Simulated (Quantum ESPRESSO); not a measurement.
Electronic-structure run, with input and output: Cu

The run: band-structure run of Cu (Fm-3m, 1 atom in the cell). Method and program: Kohn-Sham DFT of a periodic cell, PBE, DFT+U, SSSP 1.3 efficiency PBE, no spin polarisation (Quantum ESPRESSO 7.5).

The structure derives from an entry of the Crystallography Open Database.

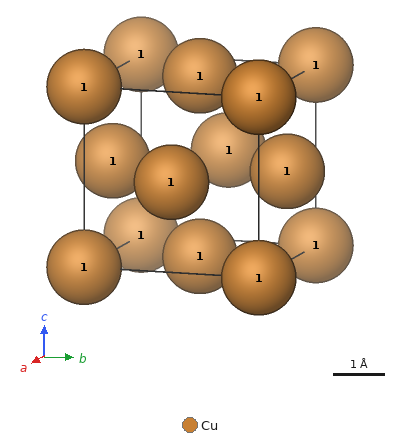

The input geometry (spheres-only view of the cell 4 times as large as that of the calculation, set on its symmetry axes, seen slightly off an axis; atoms are numbered from 1 in the order of the input).

Results in brief

- outcome: converged
- space group (tolerance 0.01 Å): Fm-3m (225)
- electrons treated: 11
- free energy: −2898.9849 eV
- Fermi energy: 12.428 eV
- gap on the k-point mesh: none (metallic)
- pressure: 3.36 GPa
- largest force (length of the vector): under 0.001 eV/Å
- hardware: 1 thread of Intel Xeon (Granite Rapids), 192 GiB of memory available, shared host
- wall time: 15 s
- peak memory: 0.1 GiB

The input
```
&CONTROL
  calculation = 'scf'
  prefix = 'pwscf'
  outdir = './tmp'
  pseudo_dir = './pseudo'
  tprnfor = .true.
  tstress = .true.
  disk_io = 'low'
/
&SYSTEM
  ibrav = 0
  nat = 1
  ntyp = 1
  ecutwfc = 55
  ecutrho = 440
  nbnd = 14
  occupations = 'smearing'
  smearing = 'fd'
  degauss = 0.00367493
/
&ELECTRONS
  conv_thr = 2d-10
  electron_maxstep = 120
  mixing_beta = 0.3
/
ATOMIC_SPECIES
Cu    63.5460 Cu.paw.z_11.ld1.psl.v1.0.0-low.upf
CELL_PARAMETERS angstrom
   0.0000000000    1.8074500000    1.8074500000
   1.8074500000    0.0000000000    1.8074500000
   1.8074500000    1.8074500000    0.0000000000
ATOMIC_POSITIONS crystal
Cu     0.0000000000    0.0000000000    0.0000000000
K_POINTS automatic
16 16 16 0 0 0
HUBBARD {ortho-atomic}
U Cu-3d 2.0
```

File bands.in
```
&CONTROL
  calculation = 'bands'
  prefix = 'pwscf'
  outdir = './tmp'
  pseudo_dir = './pseudo'
  disk_io = 'low'
  verbosity = 'high'
/
&SYSTEM
  ibrav = 0
  nat = 1
  ntyp = 1
  ecutwfc = 55
  ecutrho = 440
  nbnd = 14
  occupations = 'smearing'
  smearing = 'fd'
  degauss = 0.00367493
/
&ELECTRONS
  conv_thr = 1d-08
  electron_maxstep = 120
  mixing_beta = 0.3
  diago_full_acc = .true.
/
ATOMIC_SPECIES
Cu    63.5460 Cu.paw.z_11.ld1.psl.v1.0.0-low.upf
CELL_PARAMETERS angstrom
   0.0000000000    1.8074500000    1.8074500000
   1.8074500000    0.0000000000    1.8074500000
   1.8074500000    1.8074500000    0.0000000000
ATOMIC_POSITIONS crystal
Cu     0.0000000000    0.0000000000    0.0000000000
K_POINTS crystal
60
 0.0000000000  0.0000000000  0.0000000000 1
 0.0625000000  0.0000000000  0.0625000000 1
 0.1250000000  0.0000000000  0.1250000000 1
 0.1875000000  0.0000000000  0.1875000000 1
 0.2500000000  0.0000000000  0.2500000000 1
 0.3125000000  0.0000000000  0.3125000000 1
 0.3750000000  0.0000000000  0.3750000000 1
 0.4375000000  0.0000000000  0.4375000000 1
 0.5000000000  0.0000000000  0.5000000000 1
 0.5000000000  0.0625000000  0.5625000000 1
 0.5000000000  0.1250000000  0.6250000000 1
 0.5000000000  0.1875000000  0.6875000000 1
 0.5000000000  0.2500000000  0.7500000000 1
 0.4375000000  0.3125000000  0.7500000000 1
 0.3750000000  0.3750000000  0.7500000000 1
 0.3375000000  0.3375000000  0.6750000000 1
 0.3000000000  0.3000000000  0.6000000000 1
 0.2625000000  0.2625000000  0.5250000000 1
 0.2250000000  0.2250000000  0.4500000000 1
 0.1875000000  0.1875000000  0.3750000000 1
 0.1500000000  0.1500000000  0.3000000000 1
 0.1125000000  0.1125000000  0.2250000000 1
 0.0750000000  0.0750000000  0.1500000000 1
 0.0375000000  0.0375000000  0.0750000000 1
 0.0000000000  0.0000000000  0.0000000000 1
 0.0625000000  0.0625000000  0.0625000000 1
 0.1250000000  0.1250000000  0.1250000000 1
 0.1875000000  0.1875000000  0.1875000000 1
 0.2500000000  0.2500000000  0.2500000000 1
 0.3125000000  0.3125000000  0.3125000000 1
 0.3750000000  0.3750000000  0.3750000000 1
 0.4375000000  0.4375000000  0.4375000000 1
 0.5000000000  0.5000000000  0.5000000000 1
 0.5250000000  0.4500000000  0.5250000000 1
 0.5500000000  0.4000000000  0.5500000000 1
 0.5750000000  0.3500000000  0.5750000000 1
 0.6000000000  0.3000000000  0.6000000000 1
 0.6250000000  0.2500000000  0.6250000000 1
 0.5833333333  0.2500000000  0.6666666667 1
 0.5416666667  0.2500000000  0.7083333333 1
 0.5000000000  0.2500000000  0.7500000000 1
 0.5000000000  0.2857142857  0.7142857143 1
 0.5000000000  0.3214285714  0.6785714286 1
 0.5000000000  0.3571428571  0.6428571429 1
 0.5000000000  0.3928571429  0.6071428571 1
 0.5000000000  0.4285714286  0.5714285714 1
 0.5000000000  0.4642857143  0.5357142857 1
 0.5000000000  0.5000000000  0.5000000000 1
 0.4821428571  0.4821428571  0.5357142857 1
 0.4642857143  0.4642857143  0.5714285714 1
 0.4464285714  0.4464285714  0.6071428571 1
 0.4285714286  0.4285714286  0.6428571429 1
 0.4107142857  0.4107142857  0.6785714286 1
 0.3928571429  0.3928571429  0.7142857143 1
 0.3750000000  0.3750000000  0.7500000000 1
 0.6250000000  0.2500000000  0.6250000000 1
 0.5937500000  0.1875000000  0.5937500000 1
 0.5625000000  0.1250000000  0.5625000000 1
 0.5312500000  0.0625000000  0.5312500000 1
 0.5000000000  0.0000000000  0.5000000000 1
HUBBARD {ortho-atomic}
U Cu-3d 2.0
```

Launched with:
```bash
OMP_NUM_THREADS=1 pw.x -in pw.in > pw.out
OMP_NUM_THREADS=1 pw.x -in bands.in > bands.out
```

Output
```
This program is part of the open-source Quantum ESPRESSO suite
     for quantum simulation of materials; please cite
         "P. Giannozzi et al., J. Phys.:Condens. Matter 21 395502 (2009);
         "P. Giannozzi et al., J. Phys.:Condens. Matter 29 465901 (2017);
         "P. Giannozzi et al., J. Chem. Phys. 152 154105 (2020);
          URL
     in publications or presentations arising from this work. More details at

     file Cu.paw.z_11.ld1.psl.v1.0.0-low.upf: wavefunction(s)  4S 3D renormalized
     Message from routine setup:
     using ibrav=0 with symmetry is DISCOURAGED, use correct ibrav instead

     G-vector sticks info
     --------------------
     sticks:   dense  smooth     PW     G-vecs:    dense   smooth      PW
     Sum         703     361    121                12387     4477     893

     Using Slab Decomposition

     bravais-lattice index     =            0
     lattice parameter (alat)  =       4.8304  a.u.
     unit-cell volume          =      79.6940 (a.u.)^3
     number of atoms/cell      =            1
     number of atomic types    =            1
     number of electrons       =        11.00
     number of Kohn-Sham states=           14
     kinetic-energy cutoff     =      55.0000  Ry
     charge density cutoff     =     440.0000  Ry
     scf convergence threshold =      2.0E-10
     mixing beta               =       0.3000
     number of iterations used =            8  plain     mixing
     Exchange-correlation= SLA  PW   PBX  PBC
                           (   1   4   3   4   0   0   0)
     Hubbard projectors: ortho-atomic
     Hubbard parameters of DFT+U (Dudarev formulation) in eV:
     U(Cu-3d) =  2.0000

     Internal variables: lda_plus_u =T, lda_plus_u_kind = 0

     Internal variables: orbital_resolved =F, hub_pot_fix =F, apply_U = F

     celldm(1)=   4.830367  celldm(2)=   0.000000  celldm(3)=   0.000000
     celldm(4)=   0.000000  celldm(5)=   0.000000  celldm(6)=   0.000000

     crystal axes: (cart. coord. in units of alat)
               a(1) = (   0.000000   0.707107   0.707107 )
               a(2) = (   0.707107   0.000000   0.707107 )
               a(3) = (   0.707107   0.707107   0.000000 )

     reciprocal axes: (cart. coord. in units 2 pi/alat)
               b(1) = ( -0.707107  0.707107  0.707107 )
               b(2) = (  0.707107 -0.707107  0.707107 )
               b(3) = (  0.707107  0.707107 -0.707107 )

     PseudoPot. # 1 for Cu read from file:
     Cu.paw.z_11.ld1.psl.v1.0.0-low.upf
     Pseudo is Projector augmented-wave + core cor, Zval = 11.0
     Generated using &quot;atomic&quot; code by A. Dal Corso  v.6.3MaX
     Shape of augmentation charge: PSQ
     Using radial grid of 1199 points,  6 beta functions with:
                l(1) =   0
                l(2) =   0
                l(3) =   1
                l(4) =   1
                l(5) =   2
                l(6) =   2
     Q(r) pseudized with 0 coefficients

     atomic species   valence    mass     pseudopotential
     Cu               11.00    63.54600     Cu( 1.00)

     48 Sym. Ops., with inversion, found

   Cartesian axes

     site n.     atom                  positions (alat units)
         1        Cu     tau(   1) = (   0.0000000   0.0000000   0.0000000  )

     number of k points=   145  Fermi-Dirac smearing, width (Ry)=  0.0037

     Number of k-points >= 100: set verbosity='high' to print them.

     Dense  grid:    12387 G-vectors     FFT dimensions: (  36,  36,  36)

     Smooth grid:     4477 G-vectors     FFT dimensions: (  24,  24,  24)

     Initial potential from superposition of free atoms

     starting charge      10.9998, renormalised to      11.0000

     STARTING HUBBARD OCCUPATIONS:

     =================== HUBBARD OCCUPATIONS ===================
     ------------------------ ATOM    1 ------------------------
     Tr[ns(  1)] =   9.50000
     eigenvalues:
       0.950  0.950  0.950  0.950  0.950
     eigenvectors (columns):
       1.000  0.000  0.000  0.000  0.000
       0.000  1.000  0.000  0.000  0.000
       0.000  0.000  1.000  0.000  0.000
       0.000  0.000  0.000  1.000  0.000
       0.000  0.000  0.000  0.000  1.000
     occupation matrix ns (before diag.):
       0.950  0.000  0.000  0.000  0.000
       0.000  0.950  0.000  0.000  0.000
       0.000  0.000  0.950  0.000  0.000
       0.000  0.000  0.000  0.950  0.000
       0.000  0.000  0.000  0.000  0.950

     Number of occupied Hubbard levels =    9.5000

     Atomic wfc used for Hubbard projectors are orthogonalized

     Starting wfcs are    9 randomized atomic wfcs +    5 random wfcs

     Self-consistent Calculation

     iteration #  1     ecut=    55.00 Ry     beta= 0.30
     Davidson diagonalization with overlap
     ethr =  1.00E-02,  avg # of iterations =  5.9

     =================== HUBBARD OCCUPATIONS ===================
     ------------------------ ATOM    1 ------------------------
     Tr[ns(  1)] =   9.58975
     eigenvalues:
       0.953  0.953  0.953  0.969  0.969
     eigenvectors (columns):
      -0.000 -0.000 -0.000  0.669 -0.743
      -0.338  0.594 -0.730 -0.000 -0.000
      -0.414  0.603  0.682 -0.000 -0.000
       0.000  0.000  0.000 -0.743 -0.669
       0.845  0.533  0.042  0.000  0.000
     occupation matrix ns (before diag.):
       0.969 -0.000 -0.000  0.000  0.000
      -0.000  0.953 -0.000  0.000  0.000
      -0.000 -0.000  0.953  0.000  0.000
       0.000  0.000  0.000  0.969 -0.000
       0.000  0.000  0.000 -0.000  0.953

     Number of occupied Hubbard levels =    9.5898

     Threshold (ethr) on eigenvalues was too large:
     Diagonalizing with lowered threshold

     Davidson diagonalization with overlap
     ethr =  2.53E-04,  avg # of iterations =  1.7

     total energy              =    -213.06488658 Ry
     estimated scf accuracy    <       0.02759158 Ry

     iteration #  2     ecut=    55.00 Ry     beta= 0.30
     Davidson diagonalization with overlap
     ethr =  2.51E-04,  avg # of iterations =  1.3

     total energy              =    -213.07111809 Ry
     estimated scf accuracy    <       0.00236081 Ry

     iteration #  3     ecut=    55.00 Ry     beta= 0.30
     Davidson diagonalization with overlap
     ethr =  2.15E-05,  avg # of iterations =  2.3

     total energy              =    -213.07145066 Ry
     estimated scf accuracy    <       0.00026911 Ry

     iteration #  4     ecut=    55.00 Ry     beta= 0.30
     Davidson diagonalization with overlap
     ethr =  2.45E-06,  avg # of iterations =  2.3

     total energy              =    -213.07145479 Ry
     estimated scf accuracy    <       0.00000815 Ry

     iteration #  5     ecut=    55.00 Ry     beta= 0.30
     Davidson diagonalization with overlap
     ethr =  7.41E-08,  avg # of iterations =  1.7

     total energy              =    -213.07145661 Ry
     estimated scf accuracy    <       0.00000114 Ry

     iteration #  6     ecut=    55.00 Ry     beta= 0.30
     Davidson diagonalization with overlap
     ethr =  1.04E-08,  avg # of iterations =  1.2

     total energy              =    -213.07145675 Ry
     estimated scf accuracy    <          8.7E-09 Ry

     iteration #  7     ecut=    55.00 Ry     beta= 0.30
     Davidson diagonalization with overlap
     ethr =  7.87E-11,  avg # of iterations =  2.6

     total energy              =    -213.07145676 Ry
     estimated scf accuracy    <          3.1E-09 Ry

     iteration #  8     ecut=    55.00 Ry     beta= 0.30
     Davidson diagonalization with overlap
     ethr =  2.79E-11,  avg # of iterations =  1.1

     total energy              =    -213.07145676 Ry
     estimated scf accuracy    <          2.9E-10 Ry

     iteration #  9     ecut=    55.00 Ry     beta= 0.30
     Davidson diagonalization with overlap
     ethr =  2.67E-12,  avg # of iterations =  1.6

     End of self-consistent calculation

     =================== HUBBARD OCCUPATIONS ===================
     ------------------------ ATOM    1 ------------------------
     Tr[ns(  1)] =   9.66662
     eigenvalues:
       0.961  0.961  0.961  0.974  0.974
     eigenvectors (columns):
      -0.000 -0.000 -0.000 -0.653  0.757
      -0.343  0.573 -0.744  0.000  0.000
      -0.421  0.615  0.667  0.000  0.000
       0.000  0.000  0.000  0.757  0.653
       0.840  0.543  0.030 -0.000  0.000
     occupation matrix ns (before diag.):
       0.974 -0.000 -0.000  0.000  0.000
      -0.000  0.961 -0.000  0.000  0.000
      -0.000 -0.000  0.961  0.000  0.000
       0.000  0.000  0.000  0.974 -0.000
       0.000  0.000  0.000 -0.000  0.961

     Number of occupied Hubbard levels =    9.6666

     Number of k-points >= 100: set verbosity='high' to print the bands.

     the Fermi energy is    12.4279 ev

!    total energy              =    -213.07145676 Ry
     total all-electron energy =     -3309.951223 Ry
     estimated scf accuracy    <          1.5E-12 Ry
     smearing contrib. (-TS)   =      -0.00017093 Ry
     internal energy E=F+TS    =    -213.07128583 Ry

     The total energy is F=E-TS. E is the sum of the following terms:
     one-electron contribution =     -28.19722045 Ry
     hartree contribution      =      30.82414141 Ry
     xc contribution           =     -44.67309691 Ry
     ewald contribution        =     -81.21130529 Ry
     Hubbard energy            =       0.02365599 Ry
     one-center paw contrib.   =     -89.83746058 Ry

     convergence has been achieved in   9 iterations

     Forces acting on atoms (cartesian axes, Ry/au):

     atom    1 type  1   force =     0.00000000    0.00000000    0.00000000

     Total force =     0.000000     Total SCF correction =     0.000000

     Computing stress (Cartesian axis) and pressure

          total   stress  (Ry/bohr**3)                   (kbar)     P=       33.63
   0.00022863  -0.00000000   0.00000000           33.63       -0.00        0.00
   0.00000000   0.00022863   0.00000000            0.00       33.63        0.00
   0.00000000   0.00000000   0.00022863            0.00        0.00       33.63

=------------------------------------------------------------------------------=
   JOB DONE.
=------------------------------------------------------------------------------=
```

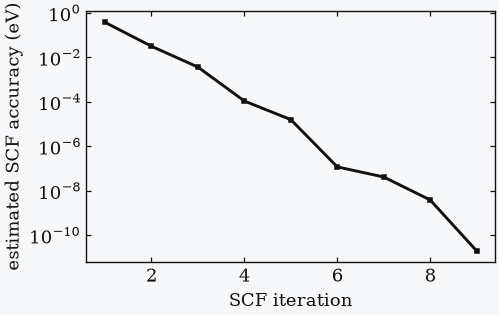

Convergence of the self-consistent field: estimated SCF accuracy against the iteration. The field takes 9 iterations in all.
